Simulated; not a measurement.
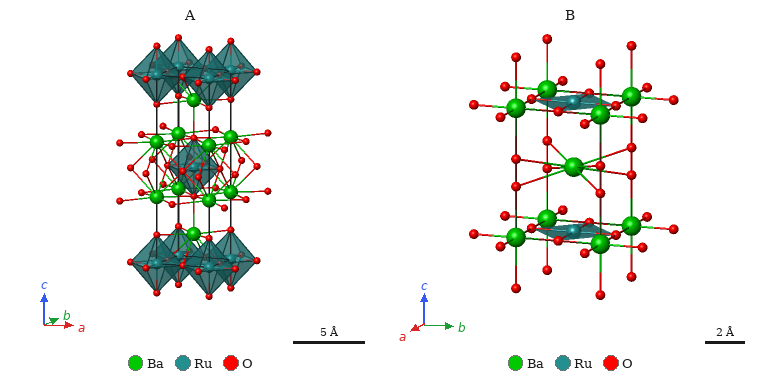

Two structures of Ba2RuO4, each relaxed to rest (conventional cells in solid outline, small ones repeated, not to one scale). Method: DFT PBE, scalar-relativistic, plane waves, PAW, with collinear spins.

What are A and B?

A: K₂NiF₄ type, I4/mmm. B: 7 atoms a cell on a primitive tetragonal lattice, P4/mmm.

What is the energy order of the two?

A is lower, by 1184 meV/atom at this level of theory (energies at zero smearing). Volumes: A 15.5, B 20.8 Å³/atom.

One or both may be structure types tried for this composition rather than known phases.

Run times: of two timed runs behind this (PBE cell relaxation), the shorter needed 5.2 min of wall time and the longer 18 min, on one thread of Intel Xeon Platinum 8259CL (Skylake/Cascade Lake). Shared hosts; development build.
